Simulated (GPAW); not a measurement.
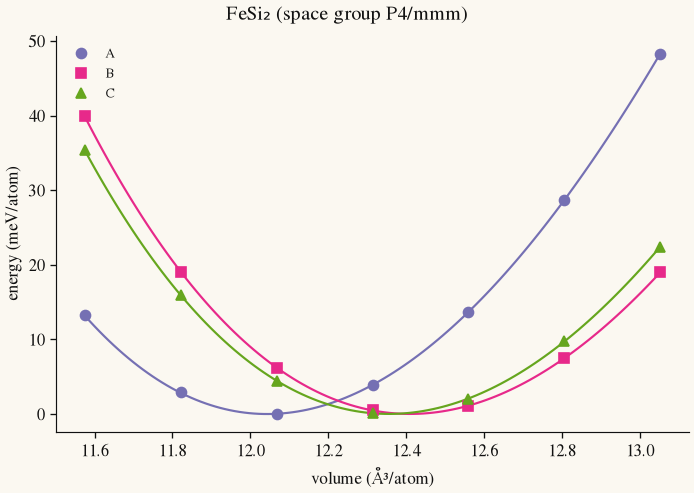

Plotted: energy against volume, with one curve for each functional, for FeSi₂ (space group P4/mmm). The labels are replaced by letters. In alphabetical order the cases are: LDA; PBEsol; r2SCAN.

Method: PAW DFT in plane waves, on a grid or in atomic orbitals, collinear spins; energies at scaled volumes of the given cell, shape and fractions fixed, counted from the fit's minimum, third-order Birch-Murnaghan fit (GPAW 26.7.0). All runs: collinear spin.

occupations Fermi–Dirac; smearing width 0.05 eV; wave cutoff 600 eV.

Q: Which letter stands for which functional?

A: A: LDA; B: r2SCAN; C: PBEsol.

Caveats: the atomic fractions, and in a volume scan the shape, are frozen while scaling, which makes layered, chain and framework solids too stiff.

Timing: 3 timed runs behind this (inputs of 3 atoms) took 1.9 to 6.1 min of wall time each, on 1 to 4 threads or MPI ranks of Arm Neoverse V1 or Intel Xeon Platinum 8488C (Sapphire Rapids). The hosts were shared, so the times are rough.
